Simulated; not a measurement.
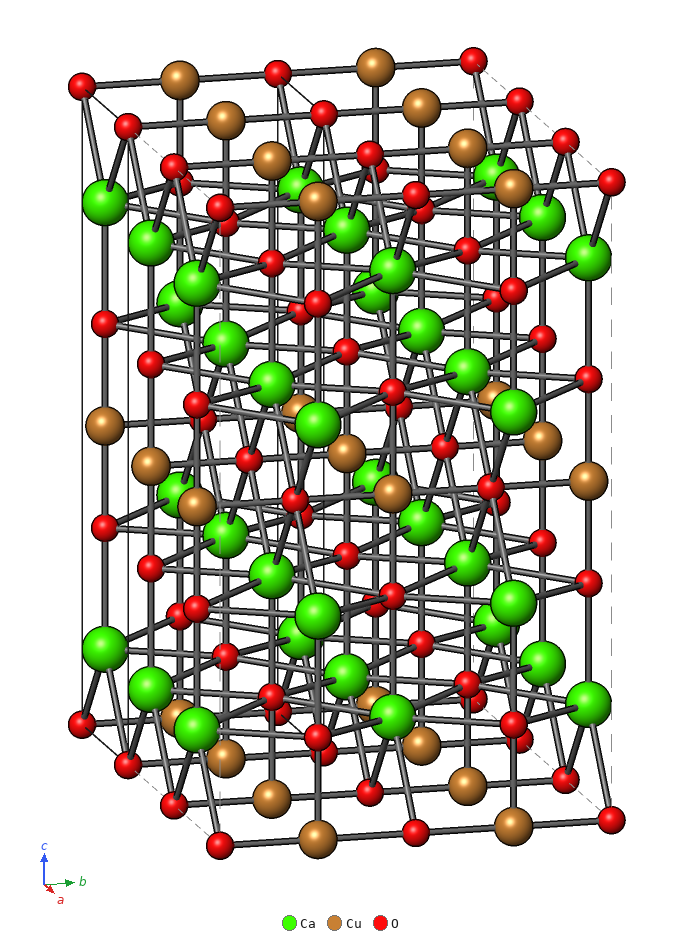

The image is a ball-and-stick drawing of a crystal, viewed slightly off an axis. Solid lines give the conventional unit cell, repeated here 3×2×1 times. Cell: a = 3.259 Å, b = 3.779 Å, c = 12.239 Å, α = 90.00°, β = 90.00°, γ = 90.00°.

- The formula is Ca$_{2}$CuO$_{3}$.
- The symmetry is that of Immm (No. 71), on a body-centred orthorhombic lattice.
- There are 12 atoms in the cell: 4 Ca, 2 Cu, 6 O.
- Each Ca atom is coordinated by seven O at about 2.3 to 2.5 Å. Cu is linked to four O in a square planar arrangement at about 1.9 to 2.0 Å. O takes two kinds of site: 4j with five Ca and one Cu in a distorted octahedral arrangement (about 2.3 to 2.5 Å to Ca, 2.0 Å to Cu); 2a with four Ca and two Cu in a distorted octahedral arrangement (about 2.5 Å to Ca, 1.9 Å to Cu).
- With all bonds counted the structure is a three-dimensional framework. Leaving out the bonds to Ca, what remains is CuO3 chains along [010].

Its origin is a structure as deposited in the Crystallography Open Database. Earlier steps of the study may have refined or changed the cell and positions. A calculation with the program used it as input.

Timing: a run of the PBEsol single point behind this (6 atoms in its input) needed 19 s (wall time) on 2 threads of Intel Xeon 6975P-C (Granite Rapids), with a peak memory of 0.66 GiB. The command was `dft run input.yaml --threads 2 --pin off --max-ram 5120MiB --backend cpu --events-out ev --progress --plain --runs-dir out`. The host was shared with other jobs. The program was a development build.
